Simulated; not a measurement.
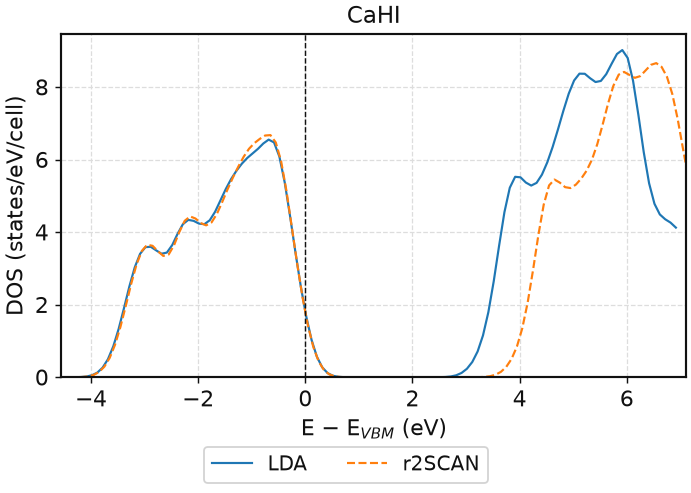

Total densities of states of CaHI, space group P4/nmm, 6 atoms in the cell (a = 4.071 Å, c = 8.941 Å (tetragonal axes)), by two methods on the same cell. The DOS curves are built from the levels of the k mesh with Gaussians 0.55 eV wide, which also blur the band edges; ripples of that width can come from the mesh. Each is counted from its own valence-band top.

**What changes from one method to the other?**

LDA gives a gap of 3.12 eV and r2SCAN gives a gap of 3.81 eV.

Settings. LDA: built-in PAW, no spin polarisation, no spin-orbit coupling, 7×7×3 k mesh, 420 eV cutoff, Fermi-Dirac smearing of 0.05 eV. r2SCAN: built-in PAW, no spin polarisation, no spin-orbit coupling, 7×7×3 k mesh, 500 eV cutoff, Fermi-Dirac smearing of 0.05 eV.

Gaps are the smallest over all k points computed. The cell is at −4 GPa in LDA and −1 GPa in r2SCAN. Spin-orbit coupling is left out, which matters for I. The PAW data sets were made with another functional. LDA, GGA and most meta-GGA functionals understate gaps. LDA: the k mesh misses the band edges, so the gap on the mesh is wider than the one along the path.

Wall time of the runs with 6 atoms in the input: LDA band structure, 46 s on 2 threads of Intel Xeon at 2.5 GHz (Skylake/Cascade Lake); r2SCAN band structure, 52 s on 2 threads of AMD EPYC 7R43 (Zen 3). This isn't a like-for-like benchmark. The hosts were shared, so the times are rough. The program was a development build.
